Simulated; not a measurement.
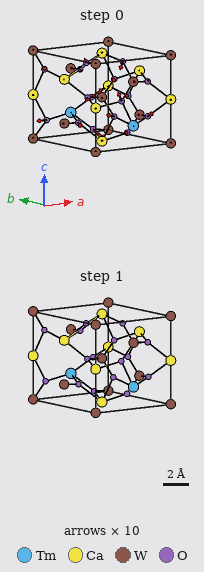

The structure of a defect cell of composition Ca₃TmW₄O₁₆ before (top) and after (bottom) a relaxation, at one scale. The red arrows give the displacements, magnified 10 times.

A ball-and-stick model of the cell of the calculation, seen from a free direction.

Computed with DFT r2SCAN, scalar-relativistic, plane waves, PAW. Set-up: plane-wave cutoff 500 eV; k-point mesh 2 × 2 × 2; occupations gaussian; smearing width 0.02 eV; mesh shifted by (0.5, 0.5, 0.5); collinear spin; atoms relaxed in a fixed cell; force threshold 0.03 eV/Å; at most 40 steps.

What changed between the two?

The run was cut off at its time limit before the relaxation converged, so the last structure is only a point on the way. The largest moves, 0.12 Å, are those of O atoms. Largest moves by element: O 0.12 Å, W 0.02 Å, Ca 0.02 Å, Tm 0.01 Å. The cell doesn't change. Some distances before and after: O–Tm 2.321 → 2.437 Å, O–Tm 2.317 → 2.408 Å, O–W 1.866 → 1.802 Å, Ca–O 2.487 → 2.426 Å. Bond angles that change, for instance: Ca–O–W 116.1° → 122.0°, O–W–O 121.7° → 116.0°, O–W–O 121.7° → 116.6°. Over 1 geometry step the energy falls by 0.766 eV per cell of the calculation. Largest force component: 2.2 eV/Å at the start, 0.64 eV/Å at the end. The run took 8.5 min on 8 threads of Arm Neoverse V2, on a shared host, peak memory 2.9 GiB.

Limits of the set-up: the periodic images lie only 6.8 Å apart, so the values are limited by the cell's size; 4f states are treated without a Hubbard U.
